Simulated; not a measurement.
Crystal: Ca2AsI, a calculation's input that goes back to an entry of the Crystallography Open Database (an earlier step may have relaxed or displaced it).

```cif
data_structure
_symmetry_space_group_name_H-M 'R-3m:H'
_symmetry_Int_Tables_number 166
_cell_length_a 4.3970
_cell_length_b 4.3970
_cell_length_c 22.2900
_cell_angle_alpha 90.000
_cell_angle_beta 90.000
_cell_angle_gamma 120.000
_cell_volume 373.21
loop_
_atom_site_label
_atom_site_type_symbol
_atom_site_symmetry_multiplicity
_atom_site_Wyckoff_symbol
_atom_site_fract_x
_atom_site_fract_y
_atom_site_fract_z
_atom_site_occupancy
Ca1 Ca 6 c 0.00000 0.00000 0.23130 1
As1 As 3 b 0.33333 0.66667 0.16667 1
I1 I 3 a 0.00000 0.00000 0.00000 1
```

What does its first Brillouin zone look like, and which path through it is standard?

Answer. It has a rhombohedral lattice (hR; extended symbol hR1). The zone is a truncated octahedron in its combinatorial type: 14 faces (6 with 4 edges, 8 with 6 edges), 36 edges, 24 vertices. Path: Γ–T–H₂ | H₀–L–Γ–S₀ | S₂–F–Γ.

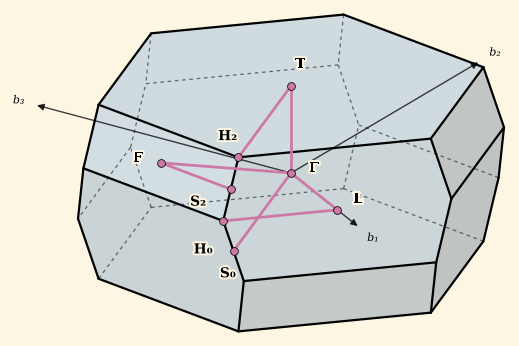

Labels and path follow the convention of Hinuma et al. (2017), as computed by seekpath; the arrows show the directions of the reciprocal primitive vectors b₁, b₂, b₃, in which coordinates are given; lengths include the factor 2π.

```json
{"point": "Γ", "k₁": "0", "k₂": "0", "k₃": "0", "length of k (1/Å)": "0.000"}
{"point": "T", "k₁": "1/2", "k₂": "1/2", "k₃": "1/2", "length of k (1/Å)": "0.423"}
{"point": "L", "k₁": "1/2", "k₂": "0", "k₃": "0", "length of k (1/Å)": "0.837"}
{"point": "F", "k₁": "1/2", "k₂": "0", "k₃": "1/2", "length of k (1/Å)": "0.872"}
{"point": "S₀", "k₁": "0.343", "k₂": "−0.343", "k₃": "0", "length of k (1/Å)": "0.980"}
{"point": "S₂", "k₁": "0.657", "k₂": "0", "k₃": "0.343", "length of k (1/Å)": "0.980"}
{"point": "H₀", "k₁": "1/2", "k₂": "−0.186", "k₃": "0.186", "length of k (1/Å)": "0.992"}
{"point": "H₂", "k₁": "0.814", "k₂": "0.186", "k₃": "1/2", "length of k (1/Å)": "0.992"}
```

Time and hardware: the PBEsol single point behind this (4 atoms in its input) needed 9.6 s of wall time on one thread (processor not recorded). Launch command: `dft run input.yaml --threads 1 --pin off --max-ram 1228MiB --backend cpu --events-out ev --progress --plain --runs-dir out`. The program was a development build.
